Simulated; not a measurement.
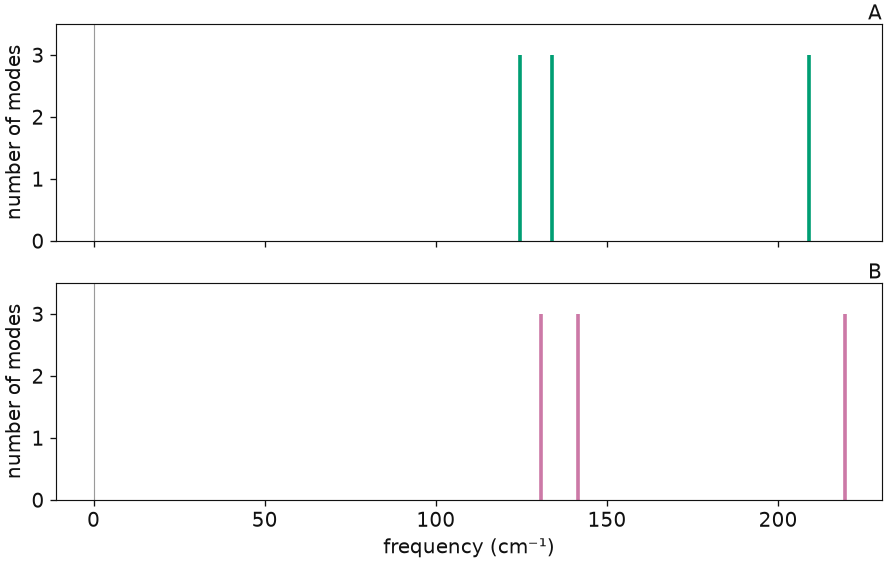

The figure compares two calculations of the zone-centre optical phonon frequencies (the three acoustic modes are left out). The first is for AgPt₃, space group Pm-3m (No. 221).

Structure:
```
Ag Pt
1.0
     3.91322    0.00000    0.00000
     0.00000    3.91322    0.00000
     0.00000    0.00000    3.91322
Ag Pt
1 3
Direct
  0.00000 0.00000 0.00000
  0.00000 0.50000 0.50000
  0.50000 0.00000 0.50000
  0.50000 0.50000 0.00000
```

Method: harmonic phonon frequencies at the zone centre with atoms at rest in the given cell, without the long-range term of polar modes, the three translations left out, imaginary frequencies are negative; plane waves with PAW datasets, Γ-centred k mesh. Level: LDA, no spin polarisation.

```
       setting            value
   wave cutoff           420 eV
        k mesh         12×12×12
   occupations      Fermi–Dirac
smearing width          0.15 eV
      pressure            0 GPa
 phonon method  linear response
```

In the second, the cell is compressed by 2.0 % in volume, to 14.68 Å³/atom.

### Which of A and B is the second calculation, and what did the change do?

B. The highest mode rises from 209.0 to 219.4 cm⁻¹ (+5.0 %) and the lowest optical mode rises from 124.5 to 130.7 cm⁻¹ (+5.0 %). The shift of the highest mode amounts to a Grüneisen parameter of 2.40.

For both, limits of the calculation: metal sensitive to the k mesh.

Of two timed runs behind this (LDA phonon), the shorter took 11 min of wall time and the longer 12 min, on one thread of Arm Neoverse V1 or Intel Xeon Platinum 8259CL (Skylake/Cascade Lake). Launch command: `dft run input.yaml --threads 1 --pin off --max-ram 3072MiB --backend cpu --events-out ev --progress --plain --runs-dir out`. The hosts were shared, so the times are rough. The program was a development build.
